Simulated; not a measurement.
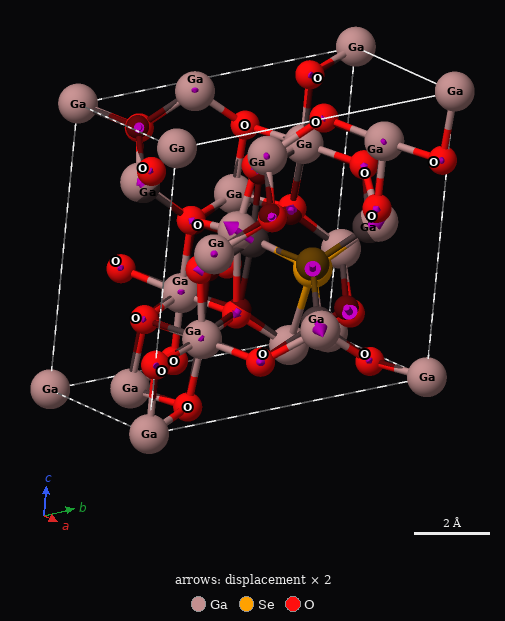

This is a relaxation of a defect cell of composition Ga16SeO23. The starting structure is drawn faded, the final one solid; purple arrows show the displacements, magnified 2 times.

The picture is a ball-and-stick view of the cell of the calculation (origin shifted), seen slightly off an axis.

The calculation used an electronic-structure code, DFT PBEsol, scalar-relativistic, plane waves, PAW. Settings: plane-wave cutoff 420 eV; k-point mesh 2 × 2 × 2; occupations gaussian; smearing width 0.02 eV; mesh shifted by (0.5, 0.5, 0.5); no spin polarisation; atoms relaxed in a fixed cell; force threshold 0.03 eV/Å; at most 40 steps.

What happened in the run?

Answer. The largest move is that of a Ga atom, 0.50 Å roughly along [0 −1 1]. Largest moves by element: Ga 0.50 Å, Se 0.41 Å, O 0.33 Å. The lattice vectors keep their values. Near-neighbour distances that change, for instance: Ga–Se 1.842 → 2.257 Å, Ga–O 2.076 → 2.486 Å, Ga–Se 3.430 → 3.079 Å, Ga–Se 1.943 → 2.274 Å. Bond angles that change, for instance: Se–Ga–O 169.7° → 138.5°, O–Ga–O 103.0° → 120.5°, Se–Ga–O 105.9° → 91.7°. The energy falls by 5.998 eV per cell of the calculation in 9 geometry steps. The largest force component goes from 12 to 0.0068 eV/Å.

Limits of the set-up: the periodic images lie only 7.5 Å apart, so the values are limited by the cell's size.

Run time: the PBEsol relaxation behind this (40 atoms in its input) took 77 s of wall time on 8 threads of AMD EPYC 9B14 (Zen 4), with a peak memory of 2.2 GiB. Command: `dft run input.yaml --threads 8 --pin off --max-ram 16384MiB --backend cpu --events-out ev --progress --plain --runs-dir out`. The host was shared with other jobs. The program was a development build.
